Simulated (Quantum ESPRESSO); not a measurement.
Run report: NiSi, band-structure run

- system: NiSi (Pmmn, 4 atoms in the cell)
- method: Kohn-Sham DFT of a periodic cell, PBE, PseudoDojo 0.4.1 SR PBE standard, spin-polarised (Quantum ESPRESSO 7.5)

The structure derives from a Materials Project entry.

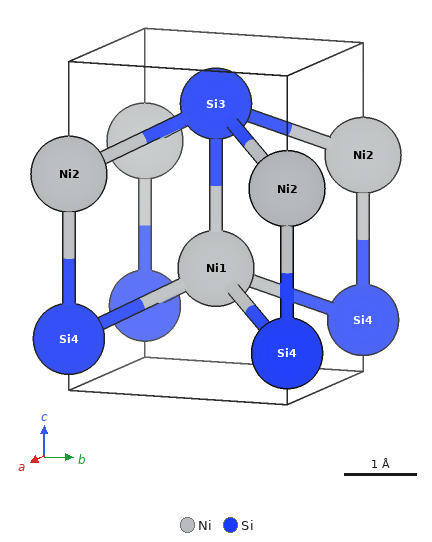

*The structure as given in the input (ball-and-stick view of the cell of the calculation, seen slightly off an axis; atoms are numbered from 1 in the order of the input).*

### Key numbers

- outcome: converged
- space group (tolerance 0.01 Å): Pmmn (59)
- electrons treated: 44
- free energy: −9363.6883 eV
- Fermi energy of the self-consistent step: 16.561 eV
- gap on the k-point mesh: none (metallic)
- net moment of the cell: 0.00 μB
- integrated absolute moment: 0.00 μB
- pressure: 6.70 GPa
- largest force (length of the vector): 0.042 eV/Å
- hardware: 1 thread of Arm Neoverse V1, 24 GiB of memory available, shared host
- wall time: 11 min
- peak memory: 0.4 GiB

### Notes

The cell is under a pressure of 6.7 GPa at this level, so it is not at its volume of zero pressure.

### Input
```
&CONTROL
  calculation = 'scf'
  prefix = 'pwscf'
  outdir = './tmp'
  pseudo_dir = './pseudo'
  tprnfor = .true.
  tstress = .true.
  disk_io = 'low'
/
&SYSTEM
  ibrav = 0
  celldm(1) = 8
  nat = 4
  ntyp = 2
  ecutwfc = 98
  nbnd = 34
  occupations = 'smearing'
  smearing = 'fd'
  degauss = 0.00367493
  nspin = 2
  starting_magnetization(1) = 0.0556
  starting_magnetization(2) = 0
/
&ELECTRONS
  conv_thr = 8d-10
  electron_maxstep = 120
  mixing_beta = 0.3
/
ATOMIC_SPECIES
Ni    58.6934 Ni.upf
Si    28.0850 Si.upf
CELL_PARAMETERS alat
  0.6951288243730   0.0000000000000   0.0000000000000
  0.0000000000000   0.7748646087769   0.0000000000000
  0.0000000000000   0.0000000000000   1.1048866673648
ATOMIC_POSITIONS crystal
Ni     0.5000000000    0.5000000000    0.3424955900
Ni     0.0000000000    0.0000000000    0.6575044100
Si     0.5000000000    0.5000000000    0.8431431600
Si     0.0000000000    0.0000000000    0.1568568400
K_POINTS automatic
8 7 5 0 0 0
```

### File bands.in
```
&CONTROL
  calculation = 'bands'
  prefix = 'pwscf'
  outdir = './tmp'
  pseudo_dir = './pseudo'
  disk_io = 'low'
  verbosity = 'high'
/
&SYSTEM
  ibrav = 0
  celldm(1) = 8
  nat = 4
  ntyp = 2
  ecutwfc = 98
  nbnd = 34
  occupations = 'smearing'
  smearing = 'fd'
  degauss = 0.00367493
  nspin = 2
  starting_magnetization(1) = 0.0556
  starting_magnetization(2) = 0
/
&ELECTRONS
  conv_thr = 1d-08
  electron_maxstep = 120
  mixing_beta = 0.3
  diago_full_acc = .true.
  startingwfc = 'random'
/
ATOMIC_SPECIES
Ni    58.6934 Ni.upf
Si    28.0850 Si.upf
CELL_PARAMETERS alat
  0.6951288243730   0.0000000000000   0.0000000000000
  0.0000000000000   0.7748646087769   0.0000000000000
  0.0000000000000   0.0000000000000   1.1048866673648
ATOMIC_POSITIONS crystal
Ni     0.5000000000    0.5000000000    0.3424955900
Ni     0.0000000000    0.0000000000    0.6575044100
Si     0.5000000000    0.5000000000    0.8431431600
Si     0.0000000000    0.0000000000    0.1568568400
K_POINTS crystal
60
 0.0000000000  0.0000000000  0.0000000000 1
 0.1000000000  0.0000000000  0.0000000000 1
 0.2000000000  0.0000000000  0.0000000000 1
 0.3000000000  0.0000000000  0.0000000000 1
 0.4000000000  0.0000000000  0.0000000000 1
 0.5000000000  0.0000000000  0.0000000000 1
 0.5000000000  0.1250000000  0.0000000000 1
 0.5000000000  0.2500000000  0.0000000000 1
 0.5000000000  0.3750000000  0.0000000000 1
 0.5000000000  0.5000000000  0.0000000000 1
 0.4000000000  0.5000000000  0.0000000000 1
 0.3000000000  0.5000000000  0.0000000000 1
 0.2000000000  0.5000000000  0.0000000000 1
 0.1000000000  0.5000000000  0.0000000000 1
 0.0000000000  0.5000000000  0.0000000000 1
 0.0000000000  0.4000000000  0.0000000000 1
 0.0000000000  0.3000000000  0.0000000000 1
 0.0000000000  0.2000000000  0.0000000000 1
 0.0000000000  0.1000000000  0.0000000000 1
 0.0000000000  0.0000000000  0.0000000000 1
 0.0000000000  0.0000000000  0.1666666667 1
 0.0000000000  0.0000000000  0.3333333333 1
 0.0000000000  0.0000000000  0.5000000000 1
 0.0833333333  0.0000000000  0.5000000000 1
 0.1666666667  0.0000000000  0.5000000000 1
 0.2500000000  0.0000000000  0.5000000000 1
 0.3333333333  0.0000000000  0.5000000000 1
 0.4166666667  0.0000000000  0.5000000000 1
 0.5000000000  0.0000000000  0.5000000000 1
 0.5000000000  0.1000000000  0.5000000000 1
 0.5000000000  0.2000000000  0.5000000000 1
 0.5000000000  0.3000000000  0.5000000000 1
 0.5000000000  0.4000000000  0.5000000000 1
 0.5000000000  0.5000000000  0.5000000000 1
 0.4166666667  0.5000000000  0.5000000000 1
 0.3333333333  0.5000000000  0.5000000000 1
 0.2500000000  0.5000000000  0.5000000000 1
 0.1666666667  0.5000000000  0.5000000000 1
 0.0833333333  0.5000000000  0.5000000000 1
 0.0000000000  0.5000000000  0.5000000000 1
 0.0000000000  0.4166666667  0.5000000000 1
 0.0000000000  0.3333333333  0.5000000000 1
 0.0000000000  0.2500000000  0.5000000000 1
 0.0000000000  0.1666666667  0.5000000000 1
 0.0000000000  0.0833333333  0.5000000000 1
 0.0000000000  0.0000000000  0.5000000000 1
 0.0000000000  0.5000000000  0.0000000000 1
 0.0000000000  0.5000000000  0.1250000000 1
 0.0000000000  0.5000000000  0.2500000000 1
 0.0000000000  0.5000000000  0.3750000000 1
 0.0000000000  0.5000000000  0.5000000000 1
 0.5000000000  0.0000000000  0.5000000000 1
 0.5000000000  0.0000000000  0.3750000000 1
 0.5000000000  0.0000000000  0.2500000000 1
 0.5000000000  0.0000000000  0.1250000000 1
 0.5000000000  0.0000000000  0.0000000000 1
 0.5000000000  0.5000000000  0.0000000000 1
 0.5000000000  0.5000000000  0.1666666667 1
 0.5000000000  0.5000000000  0.3333333333 1
 0.5000000000  0.5000000000  0.5000000000 1
```

Launch command:
```bash
OMP_NUM_THREADS=1 pw.x -in pw.in > pw.out
OMP_NUM_THREADS=1 pw.x -in bands.in > bands.out
```

### The program's output
```
This program is part of the open-source Quantum ESPRESSO suite
     for quantum simulation of materials; please cite
         "P. Giannozzi et al., J. Phys.:Condens. Matter 21 395502 (2009);
         "P. Giannozzi et al., J. Phys.:Condens. Matter 29 465901 (2017);
         "P. Giannozzi et al., J. Chem. Phys. 152 154105 (2020);
          URL
     in publications or presentations arising from this work. More details at

     Message from routine setup:
     using ibrav=0 with symmetry is DISCOURAGED, use correct ibrav instead

     G-vector sticks info
     --------------------
     sticks:   dense  smooth     PW     G-vecs:    dense   smooth      PW
     Sum        1081    1081    315                39935    39935    6265

     Using Slab Decomposition

     bravais-lattice index     =            0
     lattice parameter (alat)  =       8.0000  a.u.
     unit-cell volume          =     304.7045 (a.u.)^3
     number of atoms/cell      =            4
     number of atomic types    =            2
     number of electrons       =        44.00
     number of Kohn-Sham states=           34
     kinetic-energy cutoff     =      98.0000  Ry
     charge density cutoff     =     392.0000  Ry
     scf convergence threshold =      8.0E-10
     mixing beta               =       0.3000
     number of iterations used =            8  plain     mixing
     Exchange-correlation= PBE
                           (   1   4   3   4   0   0   0)

     celldm(1)=   8.000000  celldm(2)=   0.000000  celldm(3)=   0.000000
     celldm(4)=   0.000000  celldm(5)=   0.000000  celldm(6)=   0.000000

     crystal axes: (cart. coord. in units of alat)
               a(1) = (   0.695129   0.000000   0.000000 )
               a(2) = (   0.000000   0.774865   0.000000 )
               a(3) = (   0.000000   0.000000   1.104887 )

     reciprocal axes: (cart. coord. in units 2 pi/alat)
               b(1) = (  1.438582  0.000000  0.000000 )
               b(2) = (  0.000000  1.290548  0.000000 )
               b(3) = (  0.000000  0.000000  0.905070 )

     PseudoPot. # 1 for Ni read from file:
     Ni.upf
     Pseudo is Norm-conserving + core correction, Zval = 18.0
     Generated using ONCVPSP code by D. R. Hamann
     Using radial grid of 1372 points,  6 beta functions with:
                l(1) =   0
                l(2) =   0
                l(3) =   1
                l(4) =   1
                l(5) =   2
                l(6) =   2

     PseudoPot. # 2 for Si read from file:
     Si.upf
     Pseudo is Norm-conserving + core correction, Zval =  4.0
     Generated using ONCVPSP code by D. R. Hamann
     Using radial grid of 1510 points,  6 beta functions with:
                l(1) =   0
                l(2) =   0
                l(3) =   1
                l(4) =   1
                l(5) =   2
                l(6) =   2

     atomic species   valence    mass     pseudopotential
     Ni               18.00    58.69340     Ni( 1.00)
     Si                4.00    28.08500     Si( 1.00)

     Starting magnetic structure
     atomic species   magnetization
     Ni              0.056
     Si              0.000

      8 Sym. Ops., with inversion, found ( 4 have fractional translation)

   Cartesian axes

     site n.     atom                  positions (alat units)
         1        Ni     tau(   1) = (   0.3475644   0.3874323   0.3784188  )
         2        Ni     tau(   2) = (   0.0000000   0.0000000   0.7264679  )
         3        Si     tau(   3) = (   0.3475644   0.3874323   0.9315776  )
         4        Si     tau(   4) = (   0.0000000   0.0000000   0.1733090  )

     number of k points=    60  Fermi-Dirac smearing, width (Ry)=  0.0037
                       cart. coord. in units 2pi/alat
        k(    1) = (   0.0000000   0.0000000   0.0000000), wk =   0.0035714
        k(    2) = (   0.0000000   0.0000000   0.1810140), wk =   0.0071429
        k(    3) = (   0.0000000   0.0000000   0.3620281), wk =   0.0071429
        k(    4) = (   0.0000000   0.1843640   0.0000000), wk =   0.0071429
        k(    5) = (   0.0000000   0.1843640   0.1810140), wk =   0.0142857
        k(    6) = (   0.0000000   0.1843640   0.3620281), wk =   0.0142857
        k(    7) = (   0.0000000   0.3687280   0.0000000), wk =   0.0071429
        k(    8) = (   0.0000000   0.3687280   0.1810140), wk =   0.0142857
        k(    9) = (   0.0000000   0.3687280   0.3620281), wk =   0.0142857
        k(   10) = (   0.0000000   0.5530920   0.0000000), wk =   0.0071429
        k(   11) = (   0.0000000   0.5530920   0.1810140), wk =   0.0142857
        k(   12) = (   0.0000000   0.5530920   0.3620281), wk =   0.0142857
        k(   13) = (   0.1798228   0.0000000   0.0000000), wk =   0.0071429
        k(   14) = (   0.1798228   0.0000000   0.1810140), wk =   0.0142857
        k(   15) = (   0.1798228   0.0000000   0.3620281), wk =   0.0142857
        k(   16) = (   0.1798228   0.1843640   0.0000000), wk =   0.0142857
        k(   17) = (   0.1798228   0.1843640   0.1810140), wk =   0.0285714
        k(   18) = (   0.1798228   0.1843640   0.3620281), wk =   0.0285714
        k(   19) = (   0.1798228   0.3687280   0.0000000), wk =   0.0142857
        k(   20) = (   0.1798228   0.3687280   0.1810140), wk =   0.0285714
        k(   21) = (   0.1798228   0.3687280   0.3620281), wk =   0.0285714
        k(   22) = (   0.1798228   0.5530920   0.0000000), wk =   0.0142857
        k(   23) = (   0.1798228   0.5530920   0.1810140), wk =   0.0285714
        k(   24) = (   0.1798228   0.5530920   0.3620281), wk =   0.0285714
        k(   25) = (   0.3596456   0.0000000   0.0000000), wk =   0.0071429
        k(   26) = (   0.3596456   0.0000000   0.1810140), wk =   0.0142857
        k(   27) = (   0.3596456   0.0000000   0.3620281), wk =   0.0142857
        k(   28) = (   0.3596456   0.1843640   0.0000000), wk =   0.0142857
        k(   29) = (   0.3596456   0.1843640   0.1810140), wk =   0.0285714
        k(   30) = (   0.3596456   0.1843640   0.3620281), wk =   0.0285714
        k(   31) = (   0.3596456   0.3687280   0.0000000), wk =   0.0142857
        k(   32) = (   0.3596456   0.3687280   0.1810140), wk =   0.0285714
        k(   33) = (   0.3596456   0.3687280   0.3620281), wk =   0.0285714
        k(   34) = (   0.3596456   0.5530920   0.0000000), wk =   0.0142857
        k(   35) = (   0.3596456   0.5530920   0.1810140), wk =   0.0285714
        k(   36) = (   0.3596456   0.5530920   0.3620281), wk =   0.0285714
        k(   37) = (   0.5394684   0.0000000   0.0000000), wk =   0.0071429
        k(   38) = (   0.5394684   0.0000000   0.1810140), wk =   0.0142857
        k(   39) = (   0.5394684   0.0000000   0.3620281), wk =   0.0142857
        k(   40) = (   0.5394684   0.1843640   0.0000000), wk =   0.0142857
        k(   41) = (   0.5394684   0.1843640   0.1810140), wk =   0.0285714
        k(   42) = (   0.5394684   0.1843640   0.3620281), wk =   0.0285714
        k(   43) = (   0.5394684   0.3687280   0.0000000), wk =   0.0142857
        k(   44) = (   0.5394684   0.3687280   0.1810140), wk =   0.0285714
        k(   45) = (   0.5394684   0.3687280   0.3620281), wk =   0.0285714
        k(   46) = (   0.5394684   0.5530920   0.0000000), wk =   0.0142857
        k(   47) = (   0.5394684   0.5530920   0.1810140), wk =   0.0285714
        k(   48) = (   0.5394684   0.5530920   0.3620281), wk =   0.0285714
        k(   49) = (  -0.7192911   0.0000000   0.0000000), wk =   0.0035714
        k(   50) = (  -0.7192911   0.0000000   0.1810140), wk =   0.0071429
        k(   51) = (  -0.7192911   0.0000000   0.3620281), wk =   0.0071429
        k(   52) = (  -0.7192911   0.1843640   0.0000000), wk =   0.0071429
        k(   53) = (  -0.7192911   0.1843640   0.1810140), wk =   0.0142857
        k(   54) = (  -0.7192911   0.1843640   0.3620281), wk =   0.0142857
        k(   55) = (  -0.7192911   0.3687280   0.0000000), wk =   0.0071429
        k(   56) = (  -0.7192911   0.3687280   0.1810140), wk =   0.0142857
        k(   57) = (  -0.7192911   0.3687280   0.3620281), wk =   0.0142857
        k(   58) = (  -0.7192911   0.5530920   0.0000000), wk =   0.0071429
        k(   59) = (  -0.7192911   0.5530920   0.1810140), wk =   0.0142857
        k(   60) = (  -0.7192911   0.5530920   0.3620281), wk =   0.0142857

     Dense  grid:    39935 G-vectors     FFT dimensions: (  36,  40,  60)

     Generating pointlists ...
     new r_m :   0.2276 (alat units)  1.8207 (a.u.) for type    1
     new r_m :   0.2276 (alat units)  1.8207 (a.u.) for type    2

     Initial potential from superposition of free atoms

     starting charge      43.9983, renormalised to      44.0000
     Starting wfcs are   28 randomized atomic wfcs +    6 random wfcs

     Self-consistent Calculation

     iteration #  1     ecut=    98.00 Ry     beta= 0.30
     Davidson diagonalization with overlap
     ethr =  1.00E-02,  avg # of iterations =  4.3

     Threshold (ethr) on eigenvalues was too large:
     Diagonalizing with lowered threshold

     Davidson diagonalization with overlap
     ethr =  7.94E-04,  avg # of iterations =  1.1

     total energy              =    -688.12778128 Ry
     estimated scf accuracy    <       0.34278549 Ry

     total magnetization       =     0.19 Bohr mag/cell
     absolute magnetization    =     0.49 Bohr mag/cell

     iteration #  2     ecut=    98.00 Ry     beta= 0.30
     Davidson diagonalization with overlap
     ethr =  7.79E-04,  avg # of iterations =  2.2

     total energy              =    -688.17945490 Ry
     estimated scf accuracy    <       0.27248274 Ry

     total magnetization       =     0.24 Bohr mag/cell
     absolute magnetization    =     0.54 Bohr mag/cell

     iteration #  3     ecut=    98.00 Ry     beta= 0.30
     Davidson diagonalization with overlap
     ethr =  6.19E-04,  avg # of iterations =  1.0

     total energy              =    -688.21331043 Ry
     estimated scf accuracy    <       0.03060675 Ry

     total magnetization       =     0.18 Bohr mag/cell
     absolute magnetization    =     0.43 Bohr mag/cell

     iteration #  4     ecut=    98.00 Ry     beta= 0.30
     Davidson diagonalization with overlap
     ethr =  6.96E-05,  avg # of iterations =  2.9

     total energy              =    -688.21770554 Ry
     estimated scf accuracy    <       0.00297441 Ry

     total magnetization       =     0.07 Bohr mag/cell
     absolute magnetization    =     0.20 Bohr mag/cell

     iteration #  5     ecut=    98.00 Ry     beta= 0.30
     Davidson diagonalization with overlap
     ethr =  6.76E-06,  avg # of iterations =  4.2

     total energy              =    -688.21786628 Ry
     estimated scf accuracy    <       0.00186123 Ry

     total magnetization       =     0.06 Bohr mag/cell
     absolute magnetization    =     0.18 Bohr mag/cell

     iteration #  6     ecut=    98.00 Ry     beta= 0.30
     Davidson diagonalization with overlap
     ethr =  4.23E-06,  avg # of iterations =  1.7

     total energy              =    -688.21832711 Ry
     estimated scf accuracy    <       0.00020415 Ry

     total magnetization       =     0.01 Bohr mag/cell
     absolute magnetization    =     0.06 Bohr mag/cell

     iteration #  7     ecut=    98.00 Ry     beta= 0.30
     Davidson diagonalization with overlap
     ethr =  4.64E-07,  avg # of iterations =  1.9

     total energy              =    -688.21836821 Ry
     estimated scf accuracy    <       0.00006623 Ry

     total magnetization       =     0.01 Bohr mag/cell
     absolute magnetization    =     0.03 Bohr mag/cell

     iteration #  8     ecut=    98.00 Ry     beta= 0.30
     Davidson diagonalization with overlap
     ethr =  1.51E-07,  avg # of iterations =  1.0

     total energy              =    -688.21838451 Ry
     estimated scf accuracy    <       0.00001853 Ry

     total magnetization       =     0.01 Bohr mag/cell
     absolute magnetization    =     0.03 Bohr mag/cell

     iteration #  9     ecut=    98.00 Ry     beta= 0.30
     Davidson diagonalization with overlap
     ethr =  4.21E-08,  avg # of iterations =  2.0

     total energy              =    -688.21839602 Ry
     estimated scf accuracy    <       0.00000052 Ry

     total magnetization       =     0.00 Bohr mag/cell
     absolute magnetization    =     0.00 Bohr mag/cell

     iteration # 10     ecut=    98.00 Ry     beta= 0.30
     Davidson diagonalization with overlap
     ethr =  1.18E-09,  avg # of iterations =  2.0

     total energy              =    -688.21839630 Ry
     estimated scf accuracy    <       0.00000038 Ry

     total magnetization       =     0.00 Bohr mag/cell
     absolute magnetization    =     0.00 Bohr mag/cell

     iteration # 11     ecut=    98.00 Ry     beta= 0.30
     Davidson diagonalization with overlap
     ethr =  8.61E-10,  avg # of iterations =  2.0

     total energy              =    -688.21839653 Ry
     estimated scf accuracy    <          9.0E-09 Ry

     total magnetization       =     0.00 Bohr mag/cell
     absolute magnetization    =     0.00 Bohr mag/cell

     iteration # 12     ecut=    98.00 Ry     beta= 0.30
     Davidson diagonalization with overlap
     ethr =  2.05E-11,  avg # of iterations =  2.8

     total energy              =    -688.21839654 Ry
     estimated scf accuracy    <          3.0E-09 Ry

     total magnetization       =     0.00 Bohr mag/cell
     absolute magnetization    =     0.00 Bohr mag/cell

     iteration # 13     ecut=    98.00 Ry     beta= 0.30
     Davidson diagonalization with overlap
     ethr =  6.86E-12,  avg # of iterations =  1.7

     Magnetic moment per site  (integrated on atomic sphere of radius R)
     atom   1 (R=0.228)  charge= 16.4935  magn=  0.0000
     atom   2 (R=0.228)  charge= 16.4935  magn=  0.0000
     atom   3 (R=0.228)  charge=  1.8147  magn=  0.0000
     atom   4 (R=0.228)  charge=  1.8147  magn=  0.0000

     End of self-consistent calculation

     Number of k-points >= 100: set verbosity='high' to print the bands.

     the Fermi energy is    16.5613 ev

!    total energy              =    -688.21839654 Ry
     estimated scf accuracy    <          5.2E-10 Ry
     smearing contrib. (-TS)   =      -0.00058502 Ry
     internal energy E=F+TS    =    -688.21781152 Ry

     The total energy is F=E-TS. E is the sum of the following terms:
     one-electron contribution =    -460.67021292 Ry
     hartree contribution      =     256.91557000 Ry
     xc contribution           =     -92.34388700 Ry
     ewald contribution        =    -392.11928159 Ry

     total magnetization       =     0.00 Bohr mag/cell
     absolute magnetization    =     0.00 Bohr mag/cell

     convergence has been achieved in  13 iterations

     Forces acting on atoms (cartesian axes, Ry/au):

     atom    1 type  1   force =     0.00000000    0.00000000    0.00152623
     atom    2 type  1   force =     0.00000000    0.00000000   -0.00152623
     atom    3 type  2   force =     0.00000000    0.00000000    0.00161762
     atom    4 type  2   force =     0.00000000    0.00000000   -0.00161762

     Total force =     0.003145     Total SCF correction =     0.000113

     Computing stress (Cartesian axis) and pressure

          total   stress  (Ry/bohr**3)                   (kbar)     P=       66.96
   0.00039361   0.00000000   0.00000000           57.90        0.00        0.00
   0.00000000   0.00047310   0.00000000            0.00       69.60        0.00
   0.00000000   0.00000000   0.00049888            0.00        0.00       73.39

=------------------------------------------------------------------------------=
   JOB DONE.
=------------------------------------------------------------------------------=
```

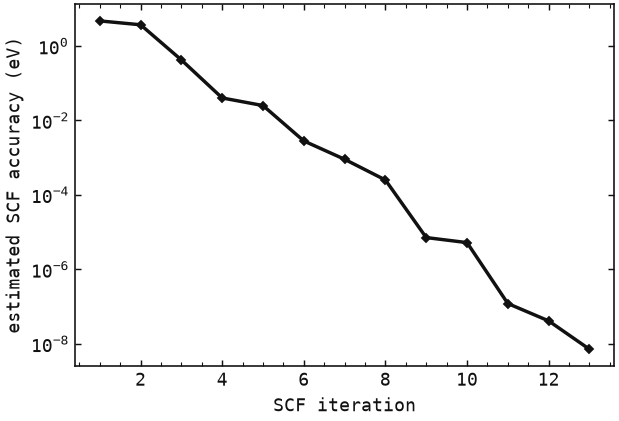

*Convergence of the self-consistent field: estimated SCF accuracy against the iteration.*

The field takes 13 iterations in all.
